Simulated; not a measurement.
Mg₉O₈: molecular dynamics (part 2 of 2)

Mg₉O₈ (defect cell, 17 atoms in the cell); DFT LDA, scalar-relativistic, plane waves, PAW, PAW set soft_1, no spin polarisation; cutoff 420 eV, 2×2×2 k-mesh, Fermi–Dirac smearing of 0.02 eV. The structure derives from an entry of the Crystallography Open Database. One setting was made poor on purpose. It belongs to a series of runs on one base structure; here: dynamics from the start.

Geometry of the input (Å; fractional positions):
```
0.0000  4.0110  4.0110
4.0110  0.0000  4.0110
4.0110  4.0110  0.0000
Mg -0.0267  0.0082  0.0097
O  0.2540  0.2489  0.2486
Mg -0.0133  0.0350  0.4894
O  0.2105  0.2317  0.7788
Mg -0.0145  0.4897  0.0354
O  0.2123  0.7786  0.2316
Mg -0.0139  0.4894  0.4896
O  0.2117  0.7790  0.7778
Mg 0.4885  0.0028  0.0014
O  0.7504  0.2404  0.2409
Mg 0.4884  0.0025  0.5077
O  0.7512  0.2400  0.7687
Mg 0.4887  0.5072  0.0020
O  0.7494  0.7685  0.2413
Mg 0.6259  0.4569  0.4594
O  0.7680  0.7444  0.7437
Mg 0.2026  0.5989  0.5994
```

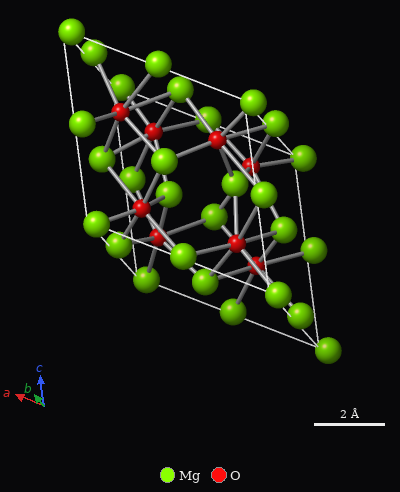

Figure 1. The geometry at step 91 of the log (ball-and-stick view of the cell of the calculation, seen at an oblique angle).

### The program's output, continued
```
md step    76: t =   114.00 fs  T =  1093.2 K  F+E_penalty+E_count = -21559.84396758 eV  E_kin = 2.402161 eV  (9 SCF iters)
md step    77: t =   115.50 fs  T =   828.5 K  F+E_penalty+E_count = -21559.86378960 eV  E_kin = 1.820512 eV  (9 SCF iters)
md step    78: t =   117.00 fs  T =   869.1 K  F+E_penalty+E_count = -21559.96830445 eV  E_kin = 1.909735 eV  (9 SCF iters)
md step    79: t =   118.50 fs  T =  1125.0 K  F+E_penalty+E_count = -21560.07855444 eV  E_kin = 2.472005 eV  (9 SCF iters)
md step    80: t =   120.00 fs  T =  1565.2 K  F+E_penalty+E_count = -21560.07475705 eV  E_kin = 3.439492 eV  (9 SCF iters)
md step    81: t =   121.50 fs  T =  1122.6 K  F+E_penalty+E_count = -21559.97217405 eV  E_kin = 2.466733 eV  (8 SCF iters)
md step    82: t =   123.00 fs  T =  1098.5 K  F+E_penalty+E_count = -21559.79246179 eV  E_kin = 2.413916 eV  (8 SCF iters)
md step    83: t =   124.50 fs  T =  1418.9 K  F+E_penalty+E_count = -21559.57342252 eV  E_kin = 3.117961 eV  (8 SCF iters)
md step    84: t =   126.00 fs  T =  1182.1 K  F+E_penalty+E_count = -21559.39556753 eV  E_kin = 2.597579 eV  (8 SCF iters)
md step    85: t =   127.50 fs  T =   972.3 K  F+E_penalty+E_count = -21559.22166929 eV  E_kin = 2.136514 eV  (7 SCF iters)
md step    86: t =   129.00 fs  T =  1168.9 K  F+E_penalty+E_count = -21559.02736037 eV  E_kin = 2.568671 eV  (8 SCF iters)
md step    87: t =   130.50 fs  T =   856.9 K  F+E_penalty+E_count = -21558.95095030 eV  E_kin = 1.882900 eV  (8 SCF iters)
md step    88: t =   132.00 fs  T =  1139.4 K  F+E_penalty+E_count = -21559.10380432 eV  E_kin = 2.503634 eV  (8 SCF iters)
md step    89: t =   133.50 fs  T =  1050.3 K  F+E_penalty+E_count = -21559.33582556 eV  E_kin = 2.308030 eV  (8 SCF iters)
md step    90: t =   135.00 fs  T =   967.9 K  F+E_penalty+E_count = -21559.55247714 eV  E_kin = 2.126970 eV  (8 SCF iters)
md step    91: t =   136.50 fs  T =  1317.5 K  F+E_penalty+E_count = -21559.73596596 eV  E_kin = 2.895209 eV  (8 SCF iters)
md step    92: t =   138.00 fs  T =  1161.7 K  F+E_penalty+E_count = -21559.75317207 eV  E_kin = 2.552775 eV  (8 SCF iters)
md step    93: t =   139.50 fs  T =  1163.1 K  F+E_penalty+E_count = -21559.72253398 eV  E_kin = 2.555838 eV  (8 SCF iters)
md step    94: t =   141.00 fs  T =  1383.1 K  F+E_penalty+E_count = -21559.81823103 eV  E_kin = 3.039214 eV  (9 SCF iters)
md step    95: t =   142.50 fs  T =  1648.9 K  F+E_penalty+E_count = -21559.96023875 eV  E_kin = 3.623228 eV  (9 SCF iters)
md step    96: t =   144.00 fs  T =  1435.8 K  F+E_penalty+E_count = -21560.12838426 eV  E_kin = 3.155080 eV  (9 SCF iters)
md step    97: t =   145.50 fs  T =   918.8 K  F+E_penalty+E_count = -21560.25226320 eV  E_kin = 2.018958 eV  (9 SCF iters)
md step    98: t =   147.00 fs  T =  1009.1 K  F+E_penalty+E_count = -21560.24979471 eV  E_kin
SCF 200 converged in 7 iterations: F = -21559.894835 eV  dr2 = 8.43e-9
md step   199: t =   298.50 fs  T =  1213.3 K  F+E_penalty+E_count = -21559.89483501 eV  E_kin = 2.666088 eV  (7 SCF iters)
iter 1 solved again at ethr=2.50e-5 eV; its pass at ethr=3.10e-3 eV (dr2=3.45e-2 eV) is discarded
SCF iter   1: F=—  HF=-21559.834340 eV  |F-HF|=—  |Δ(HF+E_count)|=         —  Δρ=4.53e-3  dr2=3.51e-2  ethr=2.50e-5  ⟨swp⟩=3.4  Hψ=2893  notcnv=0
preconditioner: auto → Resta (q_TF=auto, 2.759 Å⁻¹)  ε∞=3.5  [insulator: Δε(μ)=0.271 eV  Ē_g=16.639 eV  σ=0.020 eV  W_gap=1.00  n_scr=58 (ndim 8)  ℏωp=26.6 eV  f_vac=0.000  D(μ)=0.03/eV (n_scr^D=0)  ε∞_Penn≈3.5]
SCF iter   2: F=—  HF=-21559.826693 eV  |F-HF|=—  |Δ(HF+E_count)|=   7.65e-3  Δρ=2.02e-3  dr2=3.76e-3  ethr=2.50e-5  ⟨swp⟩=2.6  Hψ=839  notcnv=0
SCF iter   3: F=—  HF=-21559.825650 eV  |F-HF|=—  |Δ(HF+E_count)|=   1.04e-3  Δρ=8.23e-4  dr2=6.98e-4  ethr=2.72e-6  ⟨swp⟩=2.0  Hψ=1050  notcnv=0
SCF iter   4: F=—  HF=-21559.825490 eV  |F-HF|=—  |Δ(HF+E_count)|=   1.60e-4  Δρ=2.37e-4  dr2=5.35e-5  ethr=5.06e-7  ⟨swp⟩=2.0  Hψ=867  notcnv=0
SCF iter   5: F=—  HF=-21559.825479 eV  |F-HF|=—  |Δ(HF+E_count)|=   1.12e-5  Δρ=5.52e-5  dr2=2.53e-6  ethr=3.88e-8  ⟨swp⟩=2.0  Hψ=1023  notcnv=0
SCF iter   6: F=—  HF=-21559.825486 eV  |F-HF|=—  |Δ(HF+E_count)|=   6.83e-6  Δρ=2.53e-5  dr2=5.68e-7  ethr=1.83e-9  ⟨swp⟩=2.0  Hψ=1097  notcnv=0
SCF iter   7: F=-21559.825485 eV  HF=-21559.825485 eV  |F-HF|=5.62e-9  |Δ(HF+E_count)|=   1.18e-7  Δρ=4.48e-6  dr2=1.68e-8  ethr=1.23e-11  ⟨swp⟩=3.9  Hψ=2842  notcnv=0
SCF 201 converged in 7 iterations: F = -21559.825485 eV  dr2 = 1.68e-8
md step   200: t =   300.00 fs  T =  1073.6 K  F+E_penalty+E_count = -21559.82548541 eV  E_kin = 2.359235 eV  (7 SCF iters)
```

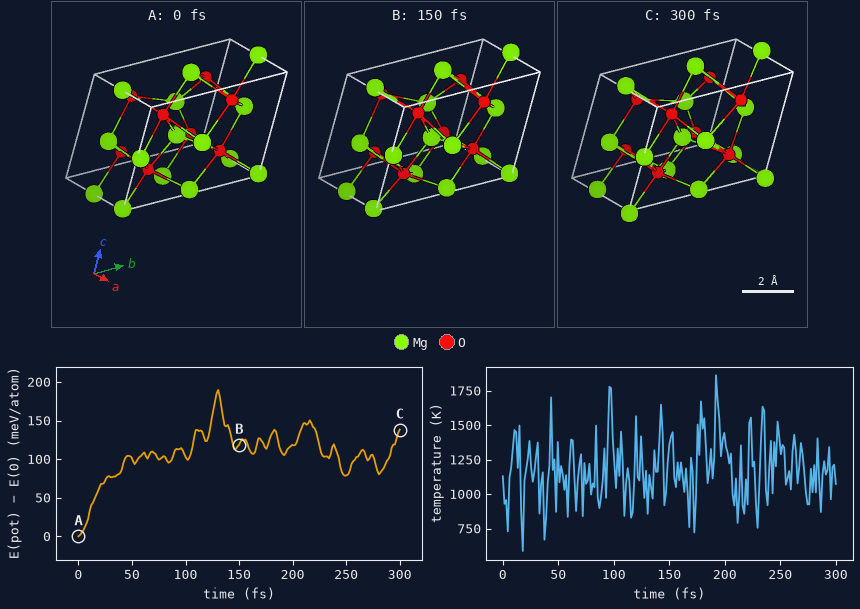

Figure 2. Frames of the molecular dynamics (ball-and-stick, reduced simulation cell, seen slightly off an axis) above the curves, on which the letters mark them. The trajectory kept here has 201 frames over 300 fs. The temperature starts at 1129 K, ranges from 588 to 1862 K and averages 1206 K over the second half. The potential energy ends 138.2 meV/atom above its first value. With the common drift removed, the root-mean-square displacement is 0.17 Å.

```
SCF converged after 7 iterations
Free energy (F): -21559.825485 eV
Harris-Foulkes:  -21559.825485 eV  (|F-HF|=5.62e-9)
Internal energy: -21559.825407 eV  (E = F + TS)
E sigma→0 (E₀):  -21559.825446 eV
Entropy (-TS):   -0.000079 eV (-0.005 meV/atom)
Fermi energy:    17.836364 eV
--- Per-component energies (eV) ---
  E_band       = -2241.216217
  E_kinetic    = 2092.886421
  E_local      = -14166.432238  (includes V_loc(G=0)·N_el)
  E_nonlocal   = 2203.891228
  E_hartree    = 4718.569457
  E_xc         = -846.924589
  E_vxc        = -1093.501770  (∫ρ·V_xc dr)
  E_paw        = -3719.436711  (= ΣΔE_a)
  E_vpaw       = -715.204638  (= ΣTr[D̂ρ^β])
  E_aug_tail   = 0.005591  (compensation charges beyond the density's cutoff)
  E_ewald      = -11844.514251
  E_core_change = 2.129686  (= ΣΔE_core)
  E_smearing   = -0.000079  (= −TS)
  E_closure    = -0.000000  (closes the sum)
  Σ components = -21559.825485   (vs F -21559.825485, Δ=0.00e0)
--- Forces (eV/Å), atoms counted from 1 ---
  atom   1  Mg     2.89963540    -1.76635023    -1.66996190
  atom   2  O      0.27760847    -0.53825426     0.07633015
  atom   3  Mg     1.42331591    -2.67639227     1.82614165
  atom   4  O      0.80963628     1.52242072     3.36984210
  atom   5  Mg    -0.73127688     1.30511858    -0.27328521
  atom   6  O      0.75943235     0.97036981    -0.45564875
  atom   7  Mg     0.57553257    -2.84497686     1.10748184
  atom   8  O      0.50295812     0.85824843    -0.41696446
  atom   9  Mg    -0.84865517    -0.84115208     1.16078053
  atom  10  O     -1.48619748     1.42149018    -1.28208418
  atom  11  Mg    -0.17888210     0.63149860     1.49325775
  atom  12  O     -0.75936997    -0.09047973    -1.72203774
  atom  13  Mg    -1.78051436    -1.25070645     1.00931620
  atom  14  O      0.81422708     0.38848304    -2.92331106
  atom  15  Mg     0.70354376     2.54563111     1.49019643
  atom  16  O     -0.37728664     0.78101592    -1.35821133
  atom  17  Mg    -2.60364177    -0.41596493    -1.43181852
  max |Σ_I F_I| component: 6.56e-5 eV/Å
--- MD trajectory: 200 steps, t = 0.0 → 300.0 fs ---
  final state: T = 1073.6 K   F+E_penalty+E_count = -21559.82548541 eV   E_kin = 2.359235 eV
```

### Trajectory as extended XYZ (Å, eV, eV/Å), 6 of the 201 frames kept, from step=0 to step=200
```
17
Lattice="0.0000 4.0110 4.0110 4.0110 0.0000 4.0110 4.0110 4.0110 0.0000" Properties=species:S:1:pos:R:3:forces:R:3 step=0 time_fs=0.0 energy=-21562.17513 temperature=1129.4
Mg    0.0715   -0.0682   -0.0741    0.0067  -0.0115  -0.0044
O     1.9957    2.0159    2.0171   -0.0102   0.0073   0.0089
Mg    2.1033    1.9095    0.0869    0.0010  -0.0121   0.0045
O     4.0532    3.9680    1.7735    0.0032   0.0059   0.0056
Mg    2.1059    0.0835    1.9057    0.0095   0.0047  -0.0070
O     4.0521    1.7805    3.9744   -0.0178   0.0154   0.0002
Mg    3.9267    1.9080    1.9069   -0.0041  -0.0192  -0.0056
O     6.2444    3.9690    3.9738   -0.0043   0.0165  -0.0076
Mg    0.0170    1.9651    1.9708    0.0031   0.0090  -0.0037
O     1.9304    3.9763    3.9741    0.0066  -0.0143   0.0144
Mg    2.0465    3.9953    1.9693   -0.0092  -0.0088   0.0013
O     4.0458    6.0963    3.9758    0.0253   0.0012  -0.0060
Mg    2.0421    1.9681    3.9945    0.0031   0.0018   0.0099
O     4.0501    3.9735    6.0882   -0.0168   0.0083  -0.0111
Mg    3.6752    4.3530    4.3430   -0.0040  -0.0345   0.0312
O     5.9689    6.0634    6.0660    0.0084   0.0115  -0.0196
Mg    4.8062    3.2170    3.2147   -0.0005   0.0187  -0.0111
17
Lattice="0.0000 4.0110 4.0110 4.0110 0.0000 4.0110 4.0110 4.0110 0.0000" Properties=species:S:1:pos:R:3:forces:R:3 step=40 time_fs=60.0 energy=-21560.36102 temperature=1209.3
Mg   -0.0203   -0.0661   -0.0895    0.2479   0.0570  -0.2997
O     1.9914    1.9584    1.8937   -0.7356   0.6065   0.9716
Mg    2.1020    1.8149    0.0199   -0.7555   1.6988  -1.3339
O     3.9309    3.9388    1.7538    1.0344   0.1534   0.1323
Mg    2.1544    0.0960    1.8817   -0.9665  -1.6393   1.5058
O     4.0435    1.8909    4.0352    0.2161  -1.4789  -0.4563
Mg    3.8507    2.0319    1.9415    1.3441  -1.3890  -1.1656
O     6.2252    4.0879    4.0660   -2.0451  -1.2103  -1.9956
Mg   -0.0482    1.8712    1.9476    0.1543   0.3220   0.7068
O     1.7401    4.0165    4.0994    2.7760  -0.6986  -1.0238
Mg    1.9948    3.9684    1.9659    0.9254   0.5546   0.4593
O     4.0923    6.0537    4.0467   -0.8877   0.8700  -1.2612
Mg    2.0991    2.0288    3.8667   -1.3573   0.2211   1.5937
O     4.1724    4.0305    6.0273   -2.5715  -0.6350   1.2317
Mg    3.6461    4.3295    4.3445   -0.8871   0.7510   0.3864
O     5.8799    5.9825    5.9258    0.9948   1.6587   1.9294
Mg    4.7633    3.2924    3.2393    2.5134   0.1580  -1.3809
17
Lattice="0.0000 4.0110 4.0110 4.0110 0.0000 4.0110 4.0110 4.0110 0.0000" Properties=species:S:1:pos:R:3:forces:R:3 step=80 time_fs=120.0 energy=-21560.07476 temperature=1565.2
Mg    0.0331   -0.1711   -0.1936    0.4440   2.7791   4.9110
O     1.9911    2.1186    1.8941   -0.8370  -0.8740   0.7099
Mg    2.1424    1.9022   -0.0823   -0.7093  -0.0426   1.6511
O     4.0671    4.0911    1.7492   -0.4558  -0.7241  -1.0977
Mg    2.1729   -0.0536    1.9106   -1.7605   1.8363   0.9973
O     3.9821    1.8743    3.9020    0.5866  -1.5774  -0.2881
Mg    3.8128    1.9952    1.7932    1.1564   0.5326   0.6800
O     6.1496    3.9877    4.0638    0.9467  -0.0699  -1.2171
Mg    0.0045    1.9877    1.8425    1.1718  -0.9476   0.4112
O     1.9413    3.9893    4.1133   -3.5197  -0.7581  -2.6146
Mg    1.9378    4.0926    1.9909    1.2412  -1.2561   0.0178
O     4.1349    6.0549    3.8390   -0.8439  -1.1994   0.6057
Mg    2.0881    1.9633    3.9587   -1.0712   0.1247  -0.6938
O     4.0202    3.9246    6.1338    0.2010   0.6603  -2.6023
Mg    3.5775    4.2557    4.4130    2.8955   1.5145  -0.5574
O     5.7944    6.0227    6.0809    1.0279   0.8304  -0.8029
Mg    4.7494    3.3318    3.1822   -0.4737  -0.8285  -0.1103
17
Lattice="0.0000 4.0110 4.0110 4.0110 0.0000 4.0110 4.0110 4.0110 0.0000" Properties=species:S:1:pos:R:3:forces:R:3 step=120 time_fs=180.0 energy=-21559.94036 temperature=1473.3
Mg    0.0388   -0.0840   -0.2431   -2.0394  -0.3619   2.1596
O     1.9863    1.9316    2.0136    0.4476  -0.1506  -2.2746
Mg    2.1484    1.9424   -0.0851   -0.5299  -0.2724   0.8330
O     4.0372    3.8829    1.6205   -0.5242   1.4262  -0.5265
Mg    2.1983   -0.1027    1.8828   -2.4090   2.0889   1.1094
O     4.1256    1.8384    3.8268   -0.4726  -4.2455   1.8635
Mg    3.9025    1.9639    1.9246   -0.3985  -1.3470  -3.4248
O     6.0500    3.9906    4.0124    1.4398  -0.1706  -1.4105
Mg    0.1053    1.9549    1.8340   -0.7134  -1.3026   0.1550
O     1.7687    3.9332    4.0237    1.6538   1.3884  -0.7717
Mg    1.9849    4.0807    1.9196    1.7816  -0.5682   0.4851
O     4.0845    5.9181    3.8883   -0.4564   1.5640  -0.1048
Mg    2.0948    2.0337    3.8435   -0.7556  -0.6399   1.8243
O     4.1048    4.0610    5.9624    0.0581  -0.8990   2.0418
Mg    3.5063    4.2266    4.3609   -0.2562   2.2352  -1.7393
O     5.9332    6.1279    5.9593    0.5348  -1.8649   0.6167
Mg    4.6168    3.2857    3.1529    2.6396   3.1198  -0.8363
17
Lattice="0.0000 4.0110 4.0110 4.0110 0.0000 4.0110 4.0110 4.0110 0.0000" Properties=species:S:1:pos:R:3:forces:R:3 step=160 time_fs=240.0 energy=-21560.24230 temperature=1188.0
Mg    0.0355   -0.0998   -0.0786    2.3116   0.1650  -2.2079
O     2.0300    1.9096    1.9078    0.4644  -0.0903   0.1099
Mg    2.1127    2.0003    0.0321    1.0377  -2.1830  -0.6419
O     4.0476    3.9906    1.6806    0.6060   0.2274   1.6472
Mg    2.2037   -0.0955    1.9350   -0.0025   1.2947  -0.3322
O     4.1326    1.7630    3.8358    1.0674  -0.5505  -0.0202
Mg    3.9341    2.0145    1.8926    1.4146  -1.6161  -1.8807
O     6.2652    3.9965    3.9910   -0.8781   0.2083  -1.1141
Mg    0.0738    1.9780    1.7983    0.1187  -0.4993   1.6558
O     1.9066    3.9022    4.0217   -1.6976   1.2938  -0.5694
Mg    2.0892    4.0146    1.9121    0.6407   0.4765   1.1140
O     4.1657    6.0796    3.9152   -1.0502  -1.8619   0.2483
Mg    2.2641    2.0282    3.8328   -2.6988  -0.7189   1.1482
O     4.2691    4.0696    6.0069   -2.0508  -0.3869   1.9700
Mg    3.5457    4.1660    4.4154    0.8637   3.9557  -0.4438
O     6.0472    6.0184    6.0896   -0.0592   0.7475  -0.3510
Mg    4.7787    3.3930    3.1969   -0.0875  -0.4617  -0.3321
17
Lattice="0.0000 4.0110 4.0110 4.0110 0.0000 4.0110 4.0110 4.0110 0.0000" Properties=species:S:1:pos:R:3:forces:R:3 step=200 time_fs=300.0 energy=-21559.82549 temperature=1073.6
Mg   -0.0466   -0.0891    0.0112    2.8996  -1.7664  -1.6700
O     2.0495    1.9461    1.8563    0.2776  -0.5383   0.0763
Mg    2.1338    1.8590   -0.0811    1.4233  -2.6764   1.8261
O     3.9580    3.8670    1.7528    0.8096   1.5224   3.3698
Mg    2.2031   -0.0766    1.9295   -0.7313   1.3051  -0.2733
O     4.1000    1.6570    3.8300    0.7594   0.9704  -0.4556
Mg    3.9560    2.0298    1.7682    0.5755  -2.8450   1.1075
O     6.2077    4.0679    3.9060    0.5030   0.8582  -0.4170
Mg    0.1291    2.0262    1.7635   -0.8487  -0.8412   1.1608
O     1.9134    3.8557    4.1014   -1.4862   1.4215  -1.2821
Mg    1.9300    3.9561    1.7664   -0.1789   0.6315   1.4933
O     4.1464    5.9714    3.9785   -0.7594  -0.0905  -1.7220
Mg    2.2383    2.0467    3.7849   -1.7805  -1.2507   1.0093
O     4.0066    3.9691    6.2418    0.8142   0.3885  -2.9233
Mg    3.6173    4.1896    4.2910    0.7035   2.5456   1.4902
O     6.0549    5.9539    6.1032   -0.3773   0.7810  -1.3582
Mg    4.8978    3.1779    3.2698   -2.6036  -0.4160  -1.4318
```

### Results in brief

```tsv
quantity	value
outcome	finished
mean temperature over the second half	1206 K
trajectory	200 steps, 300 fs
ensemble	nvt_langevin
temperature in the input	1200.0 K
time step	1.5 fs
electrons treated	138
potential energy (free energy of the electrons) (last step)	−21559.8255 eV
Fermi energy (last step)	17.836 eV
largest force (length of the vector) (last step)	3.785 eV/Å
hardware	1 thread of Arm Neoverse V2, 24 GiB of memory available, shared host
wall time	11 min
peak memory	0.42 GiB
```

Warnings of the run: the PAW datasets were made with another functional. A deliberately poor setting: heavy friction. The input asks for low accuracy. The k-point mesh may be coarse for a cell of this size, so the results may not be converged. So short a trajectory is not equilibrated. The logged temperature at the start can lie below the typed one, since it is counted over all degrees of freedom.
